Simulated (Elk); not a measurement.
Single-point calculation, with input and output: HoSi₂

The run: single-point calculation of HoSi₂ (P6/mmm, 3 atoms in the cell). Method and program: DFT, PBE, all-electron APW+lo, Dirac cores, scalar-relativistic bands, spin-polarised (Elk 11.2.3 (patched build)).

The structure derives from an entry of the Crystallography Open Database. It belongs to a series of runs on one base structure; here: magnetic structure factors without spin-orbit coupling, Elk.

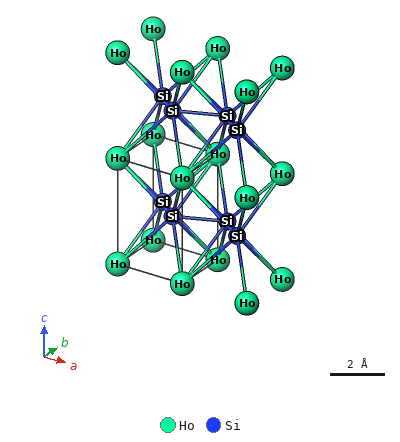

Fig. 1: The structure as given in the input (ball-and-stick view of the cell of the calculation, repeated 2 × 1 × 2, seen slightly off an axis). Near neighbours in the crystal (not all of them lie inside the picture): Ho has 12 Si at 3.01 Å; Si has 6 Ho at 3.01 Å and 3 Si at 2.20 Å.

**Summary**

| quantity | value |
| --- | --- |
| outcome | converged |
| space group (tolerance 0.01 Å) | P6/mmm (191) |
| total energy | −13208.677714 hartree |
| Fermi energy | 0.385646 hartree |
| hardware | 2 threads of Arm Neoverse V1, 24 GiB of memory available, shared host |
| wall time | 1.9 min (CPU time 3.6 min) |
| peak memory | 0.12 GiB |

The electronic state found may not be the lowest one. Warnings of the run: core states of species 2 leak from the muffin-tin.

**Input file (elk.in)**
```
tasks
  0
  195
  196

xctype
  20

rgkmax
  7.5

gmaxvr
  14.0

lmaxapw
  9

lmaxo
  7

lmaxi
  2

nrmtscf
  1.5

nempty
  14

epspot
  1e-06

epsengy
  1e-05

maxscl
  160

lradstp
  4

swidth
  0.0018375

hmaxvr
  6.0

reducebf
  0.5

spinpol
  .true.

sppath
  './'

avec
  7.21119489157 0.00000000000 0.00000000000
  -3.60559744579 6.24507796766 0.00000000000
  0.00000000000 0.00000000000 7.76110519384

atoms
  2
  'Ho.in'
  1
  0.000000000000 0.000000000000 0.000000000000   0.00000 0.00000 -0.50000
  'Si.in'
  2
  0.333333333300 0.666666666700 0.500000000000   0.00000 0.00000 0.00000
  0.666666666700 0.333333333300 0.500000000000   0.00000 0.00000 0.00000

ngridk
  8 8 6
```

Launched with:
```bash
OMP_NUM_THREADS=2 elk
```

**Standard output**
```
┌─────────────────────────────────┐
│ Elk code version 11.2.3 started │
└─────────────────────────────────┘

Info(readinput): the functional depends on the density's gradient
 twice the muffin-tin radial points are taken where nrmtscf is not given

┌──────────────────┐
│ Current task : 0 │
└──────────────────┘

Warning(gndstate): core states of species 2 leak from the muffin-tin :   0.5985615025E-02

┌────────────────────┐
│ Current task : 195 │
└────────────────────┘

Info(sfacrho): density structure factors written to SFACRHO.OUT

 Energy window :   -1100000.000       1100000.000

┌────────────────────┐
│ Current task : 196 │
└────────────────────┘

Info(sfacmag): magnetic structure factors written to SFACMAG_j.OUT
 for magnetic components j =  1
 (this corresponds to the z-component of the magnetisation)

 Energy window :   -1100000.000       1100000.000

┌──────────────────┐
│ Elk code stopped │
└──────────────────┘
```

**INFO.OUT (set-up, first and last loops)**
```
┌─────────────────────────┐
│ Elk code version 11.2.3 │
└─────────────────────────┘

All units are atomic (Hartree, Bohr, etc.)

┌─────────────────────────────────────────────────┐
│ Ground-state run starting from atomic densities │
└─────────────────────────────────────────────────┘

Lattice vectors :
   7.211194892       0.000000000       0.000000000
  -3.605597446       6.245077968       0.000000000
   0.000000000       0.000000000       7.761105194

Reciprocal lattice vectors :
  0.8713098733      0.5030509899      -0.000000000
   0.000000000       1.006101980       0.000000000
   0.000000000      -0.000000000      0.8095735273

Unit cell volume      :    349.5172927
Brillouin zone volume :   0.7096936794

Muffin-tin inner radius fraction :   0.1000000000E-01

Nuclei treated as point charges

Species : 1 (Ho)
 parameters loaded from : Ho.in
 name : holmium
 nuclear charge    :   -67.00000000
 electronic charge :    67.00000000
 atomic mass :    300649.5814
 muffin-tin radius :    2.430000000
 number of radial points in muffin-tin :   1049
 inner part over the whole radius :   0.9415407457E-02
 number on inner part of muffin-tin    :    753
 approximate nuclear radius :   0.9754464560E-04
 number of mesh points to nuclear radius :    407
 atomic positions (lattice), magnetic fields (Cartesian) :
  1 :   0.00000000  0.00000000  0.00000000    0.00000000  0.00000000 -0.50000000

Species : 2 (Si)
 parameters loaded from : Si.in
 name : silicon
 nuclear charge    :   -14.00000000
 electronic charge :    14.00000000
 atomic mass :    51196.73458
 muffin-tin radius :    1.910000000
 number of radial points in muffin-tin :    597
 inner part over the whole radius :   0.9283326929E-02
 number on inner part of muffin-tin    :    417
 approximate nuclear radius :   0.5963282101E-04
 number of mesh points to nuclear radius :    198
 atomic positions (lattice), magnetic fields (Cartesian) :
  1 :   0.33333333 -0.33333333  0.50000000    0.00000000  0.00000000  0.00000000
  2 :  -0.33333333  0.33333333  0.50000000    0.00000000  0.00000000  0.00000000

Total number of atoms per unit cell :    3
Total muffin-tin volume :    118.4784607
 ratio of muffin-tin to unit cell volume :   0.3389773930

Spin treatment :
 spin-polarised
 global magnetic field (Cartesian) :    0.000000000       0.000000000       0.000000000
 collinear magnetisation in z-direction

Number of Bravais lattice symmetries :   24
Number of crystal symmetries         :   24
Crystal has inversion symmetry
Real symmetric eigensolver will be used

k-point grid :      8     8     6
k-point offset :    0.000000000       0.000000000       0.000000000
k-point set is reduced with full crystal symmetry group
Total number of k-points :       40

Muffin-tin radius times maximum |G+k| :    7.500000000
 using average radius
Maximum |G+k| for APW functions       :    3.600000000
Maximum (1/2)|G+k|²                   :    6.480000000
Maximum |G| for potential and density :    14.00000000
Constant for pseudocharge density :    9
 order of it for each species :   16  16
 order of it for pair densities of each species (exact exchange by exxq0 0: 17) :   15   9
Radial integration step length :    4

G-vector grid sizes :     35    35    35
Number of G-vectors :    16145

Maximum angular momentum used for
 APW functions            :    9
 outer part of muffin-tin :    7
 inner part of muffin-tin :    2

Total nuclear charge    :   -95.00000000
Total core charge       :    66.00000000
Total valence charge    :    29.00000000
Total excess charge     :    0.000000000
Total electronic charge :    95.00000000

Effective Wigner radius, rₛ :   0.9576764716

Number of empty states         :     42
Total number of valence states :    114
Total number of core states    :     66

Third-order local-orbitals added for an l without core states : T
Total number of local-orbitals :     62

Exchange-correlation functional :     20     0     0
 Perdew-Burke-Ernzerhof, Phys. Rev. Lett. 77, 3865 (1996)
 gradient requirement :    1
 generalised gradient approximation (GGA)

Smearing type :    3
 Fermi-Dirac
Smearing width :   0.1837500000E-02
Effective electronic temperature (K) :    580.2366081

Mixing type :    3
 Broyden mixing, J. Phys. A: Math. Gen. 17, L317 (1984)

Kohn-Sham potential initialised from atomic data

┌──────────────────────────────┐
│ Self-consistent loop started │
└──────────────────────────────┘

┌─────────────────┐
│ Loop number : 1 │
└─────────────────┘

Energies :
 Fermi                       :     0.37828103063247
 sum of occupied eigenvalues :     -8052.0726504598
 electron kinetic            :      14390.088488778
 core electron kinetic       :      14149.630272070
 Coulomb                     :     -27284.816209582
 Coulomb potential           :     -22263.629307199
 nuclear-nuclear             :     -1189.4944002904
 electron-nuclear            :     -29945.584432169
 Hartree                     :      3850.2626228771
 Madelung                    :     -16153.001555982
 xc potential                :     -177.92547956947
 xc effective B-field        :    -0.65974706456833
 external B-field            :      0.0000000000000
 exchange                    :     -303.26474459155
 correlation                 :     -4.9729374370158
 electron entropic           :    -0.67757156288081E-03
 total energy                :     -13202.966080405
 (external B-field energy excluded from total)

Charges :
 core                        :    66.00000000
 valence                     :    29.00000000
 interstitial                :    9.272460596
 muffin-tins (core leakage)
  species : 1 (Ho)
   atom 1                    :    61.25473667     (  0.4768066673E-04)
  species : 2 (Si)
   atom 1                    :    12.23640137     (  0.6135857273E-02)
   atom 2                    :    12.23640137     (  0.6135857273E-02)
 total in muffin-tins        :    85.72753940
 total calculated charge     :    94.98756833
 total charge                :    95.00000000
 error                       :   0.1243166732E-01

Moments :
 interstitial                :   0.1948886002
 muffin-tins
  species : 1 (Ho)
   atom 1                    :    6.784239778
  species : 2 (Si)
   atom 1                    :  -0.7400226311E-02
   atom 2                    :  -0.7400226311E-02
 total in muffin-tins        :    6.769439325
 total moment                :    6.964327925

┌─────────────────┐
│ Loop number : 2 │
└─────────────────┘

Energies :
 Fermi                       :     0.37637593816371
 sum of occupied eigenvalues :     -8054.0415048896
 electron kinetic            :      14393.222237417
 core electron kinetic       :      14148.544397763
 Coulomb                     :     -27290.324562831
 Coulomb potential           :     -22257.995701031
 nuclear-nuclear             :     -1189.4944002904
 electron-nuclear            :     -29962.236464773
 Hartree                     :      3861.4063022324
 Madelung                    :     -16161.326712316
 xc potential                :     -188.64527472161
 xc effective B-field        :    -0.68309595521669
 external B-field            :      0.0000000000000
 exchange                    :     -303.56391382375
 correlation                 :     -4.9753628842910
 electron entropic           :    -0.63874898332109E-03
 total energy                :     -13205.642240872
 (external B-field energy excluded from total)

Charges :
 core                        :    66.00000000
 valence                     :    29.00000000
 interstitial                :    9.181638649
 muffin-tins (core leakage)
  species : 1 (Ho)
   atom 1                    :    61.40544743     (  0.4632267153E-04)
  species : 2 (Si)
   atom 1                    :    12.20645696     (  0.6142824555E-02)
   atom 2                    :    12.20645696     (  0.6142824555E-02)
 total in muffin-tins        :    85.81836135
 total calculated charge     :    94.98756102
 total charge                :    95.00000000
 error                       :   0.1243897609E-01

Moments :
 interstitial                :   0.1736111951
 muffin-tins
  species : 1 (Ho)
   atom 1                    :    6.884378337
  species : 2 (Si)
   atom 1                    :  -0.7825877945E-02
   atom 2                    :  -0.7825877945E-02
 total in muffin-tins        :    6.868726582
 total moment                :    7.042337777

RMS change in Kohn-Sham potential (target) :    2.402568629     (  0.1000000000E-05)
Absolute change in total energy (target)   :    2.676160467     (  0.1000000000E-04)

[... loops left out ...]

┌──────────────────┐
│ Loop number : 32 │
└──────────────────┘

Energies :
 Fermi                       :     0.38564598976600
 sum of occupied eigenvalues :     -8054.1141519085
 electron kinetic            :      14478.152600765
 core electron kinetic       :      14150.241338553
 Coulomb                     :     -27372.959555106
 Coulomb potential           :     -22122.536564631
 nuclear-nuclear             :     -1189.4944002904
 electron-nuclear            :     -30263.152425646
 Hartree                     :      4079.6872708303
 Madelung                    :     -16311.691272791
 xc potential                :     -409.50411541257
 xc effective B-field        :    -0.22606151341410
 external B-field            :      0.0000000000000
 exchange                    :     -308.81774861232
 correlation                 :     -5.0519442334938
 electron entropic           :    -0.10529866649208E-02
 total energy                :     -13208.677700174
 (external B-field energy excluded from total)

Charges :
 core                        :    66.00000000
 valence                     :    29.00000000
 interstitial                :    7.045653114
 muffin-tins (core leakage)
  species : 1 (Ho)
   atom 1                    :    64.64273137     (  0.4051634856E-04)
  species : 2 (Si)
   atom 1                    :    11.65580776     (  0.5985615016E-02)
   atom 2                    :    11.65580776     (  0.5985615016E-02)
 total in muffin-tins        :    87.95434689
 total calculated charge     :    94.98820114
 total charge                :    95.00000000
 error                       :   0.1179885813E-01

Moments :
 interstitial                :  -0.9350801421E-01
 muffin-tins
  species : 1 (Ho)
   atom 1                    :    3.443031693
  species : 2 (Si)
   atom 1                    :  -0.2612183724E-01
   atom 2                    :  -0.2612183724E-01
 total in muffin-tins        :    3.390788019
 total moment                :    3.297280005

RMS change in Kohn-Sham potential (target) :   0.9521537141E-06 (  0.1000000000E-05)
Absolute change in total energy (target)   :   0.3301314791E-05 (  0.1000000000E-04)

Convergence targets achieved

┌──────────────────┐
│ Loop number : 33 │
└──────────────────┘

Energies :
 Fermi                       :     0.38564591057742
 sum of occupied eigenvalues :     -8054.1141695694
 electron kinetic            :      14478.152630577
 core electron kinetic       :      14150.241328565
 Coulomb                     :     -27372.959595651
 Coulomb potential           :     -22122.536499616
 nuclear-nuclear             :     -1189.4944002904
 electron-nuclear            :     -30263.152571842
 Hartree                     :      4079.6873764814
 Madelung                    :     -16311.691345843
 xc potential                :     -409.50422765638
 xc effective B-field        :    -0.22606151727739
 external B-field            :      0.0000000000000
 exchange                    :     -308.81775132370
 correlation                 :     -5.0519442741545
 electron entropic           :    -0.10530005209157E-02
 total energy                :     -13208.677713672
 (external B-field energy excluded from total)

Charges :
 core                        :    66.00000000
 valence                     :    29.00000000
 interstitial                :    7.045652302
 muffin-tins (core leakage)
  species : 1 (Ho)
   atom 1                    :    64.64273264     (  0.4051633925E-04)
  species : 2 (Si)
   atom 1                    :    11.65580753     (  0.5985615025E-02)
   atom 2                    :    11.65580753     (  0.5985615025E-02)
 total in muffin-tins        :    87.95434770
 total calculated charge     :    94.98820114
 total charge                :    95.00000000
 error                       :   0.1179885828E-01

Moments :
 interstitial                :  -0.9350446350E-01
 muffin-tins
  species : 1 (Ho)
   atom 1                    :    3.443032294
  species : 2 (Si)
   atom 1                    :  -0.2612066017E-01
   atom 2                    :  -0.2612066017E-01
 total in muffin-tins        :    3.390790974
 total moment                :    3.297286510

┌──────────────────────────────┐
│ Self-consistent loop stopped │
└──────────────────────────────┘

Warning : core states of species 2 leak from the muffin-tin :   0.5985615025E-02

Wrote STATE.OUT
```

**File EVALCORE.OUT**
```
Species :    1 (Ho), atom :    1
 n =  1, l =  0, k =  1 :   -2036.843443
 n =  2, l =  0, k =  1 :   -340.1430900
 n =  2, l =  1, k =  1 :   -323.6882441
 n =  2, l =  1, k =  2 :   -292.1949647
 n =  3, l =  0, k =  1 :   -75.64554070
 n =  3, l =  1, k =  1 :   -68.45328305
 n =  3, l =  1, k =  2 :   -61.87533612
 n =  3, l =  2, k =  2 :   -49.55735829
 n =  3, l =  2, k =  3 :   -48.12046547
 n =  4, l =  0, k =  1 :   -14.59508924
 n =  4, l =  1, k =  1 :   -11.73913365
 n =  4, l =  1, k =  2 :   -10.26099290
 n =  4, l =  2, k =  2 :   -5.561377909
 n =  4, l =  2, k =  3 :   -5.292633776

Species :    2 (Si), atom :    1
 n =  1, l =  0, k =  1 :   -65.04137981
 n =  2, l =  0, k =  1 :   -4.552863077
 n =  2, l =  1, k =  1 :   -2.952787618
 n =  2, l =  1, k =  2 :   -2.929068610

Species :    2 (Si), atom :    2
 n =  1, l =  0, k =  1 :   -65.04137981
 n =  2, l =  0, k =  1 :   -4.552863077
 n =  2, l =  1, k =  1 :   -2.952787618
 n =  2, l =  1, k =  2 :   -2.929068610
```

**File LINENGY.OUT**
```
Species : 1 (Ho), atom : 1
 APW functions :
  l = 0, energy derivative = 0 :   0.1500000000
  l = 1, energy derivative = 0 :   0.1500000000
  l = 2, energy derivative = 0 :   0.1500000000
  l = 3, energy derivative = 0 :   0.1500000000
  l = 4, energy derivative = 0 :   0.1500000000
  l = 5, energy derivative = 0 :   0.1500000000
  l = 6, energy derivative = 0 :   0.1500000000
  l = 7, energy derivative = 0 :   0.1500000000
  l = 8, energy derivative = 0 :   0.1500000000
  l = 9, energy derivative = 0 :   0.1500000000
 local-orbital functions :
  l.o. = 1, l = 0, energy derivative = 0 :   0.1500000000
  l.o. = 1, l = 0, energy derivative = 1 :   0.1500000000
  l.o. = 2, l = 1, energy derivative = 0 :   0.1500000000
  l.o. = 2, l = 1, energy derivative = 1 :   0.1500000000
  l.o. = 3, l = 2, energy derivative = 0 :   0.1500000000
  l.o. = 3, l = 2, energy derivative = 1 :   0.1500000000
  l.o. = 4, l = 3, energy derivative = 0 :   0.1500000000
  l.o. = 4, l = 3, energy derivative = 1 :   0.1500000000
  l.o. = 5, l = 3, energy derivative = 0 :   0.1500000000
  l.o. = 5, l = 3, energy derivative = 0 :   0.3475885089
  l.o. = 6, l = 0, energy derivative = 0 :   0.1500000000
  l.o. = 6, l = 0, energy derivative = 0 :   -1.339580266
  l.o. = 7, l = 1, energy derivative = 0 :   0.1500000000
  l.o. = 7, l = 1, energy derivative = 0 :  -0.3959508914
  l.o. = 8, l = 3, energy derivative = 0 :   0.1500000000
  l.o. = 8, l = 3, energy derivative = 1 :   0.1500000000
  l.o. = 8, l = 3, energy derivative = 2 :   0.1500000000

Species : 2 (Si), atom : 1
 APW functions :
  l = 0, energy derivative = 0 :   0.1500000000
  l = 1, energy derivative = 0 :   0.1500000000
  l = 2, energy derivative = 0 :   0.1500000000
  l = 3, energy derivative = 0 :   0.1500000000
  l = 4, energy derivative = 0 :   0.1500000000
  l = 5, energy derivative = 0 :   0.1500000000
  l = 6, energy derivative = 0 :   0.1500000000
  l = 7, energy derivative = 0 :   0.1500000000
  l = 8, energy derivative = 0 :   0.1500000000
  l = 9, energy derivative = 0 :   0.1500000000
 local-orbital functions :
  l.o. = 1, l = 0, energy derivative = 0 :   0.1500000000
  l.o. = 1, l = 0, energy derivative = 1 :   0.1500000000
  l.o. = 2, l = 1, energy derivative = 0 :   0.1500000000
  l.o. = 2, l = 1, energy derivative = 1 :   0.1500000000
  l.o. = 3, l = 2, energy derivative = 0 :   0.3000000000
  l.o. = 3, l = 2, energy derivative = 1 :   0.3000000000
  l.o. = 4, l = 2, energy derivative = 0 :   0.3000000000
  l.o. = 4, l = 2, energy derivative = 1 :   0.3000000000
  l.o. = 4, l = 2, energy derivative = 2 :   0.3000000000

Species : 2 (Si), atom : 2
 APW functions :
  l = 0, energy derivative = 0 :   0.1500000000
  l = 1, energy derivative = 0 :   0.1500000000
  l = 2, energy derivative = 0 :   0.1500000000
  l = 3, energy derivative = 0 :   0.1500000000
  l = 4, energy derivative = 0 :   0.1500000000
  l = 5, energy derivative = 0 :   0.1500000000
  l = 6, energy derivative = 0 :   0.1500000000
  l = 7, energy derivative = 0 :   0.1500000000
  l = 8, energy derivative = 0 :   0.1500000000
  l = 9, energy derivative = 0 :   0.1500000000
 local-orbital functions :
  l.o. = 1, l = 0, energy derivative = 0 :   0.1500000000
  l.o. = 1, l = 0, energy derivative = 1 :   0.1500000000
  l.o. = 2, l = 1, energy derivative = 0 :   0.1500000000
  l.o. = 2, l = 1, energy derivative = 1 :   0.1500000000
  l.o. = 3, l = 2, energy derivative = 0 :   0.3000000000
  l.o. = 3, l = 2, energy derivative = 1 :   0.3000000000
  l.o. = 4, l = 2, energy derivative = 0 :   0.3000000000
  l.o. = 4, l = 2, energy derivative = 1 :   0.3000000000
  l.o. = 4, l = 2, energy derivative = 2 :   0.3000000000
```

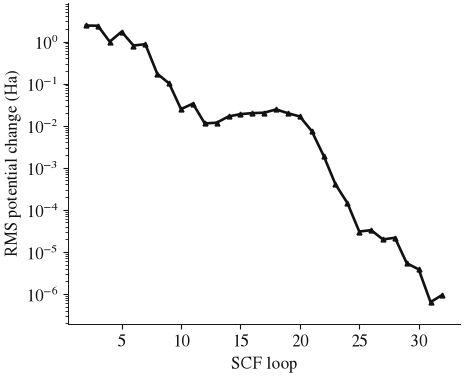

Fig. 2: Convergence of the self-consistent field: RMS potential change against the SCF loop. The residual lingers near 0.02 from about step 10 to 20 before it falls again.
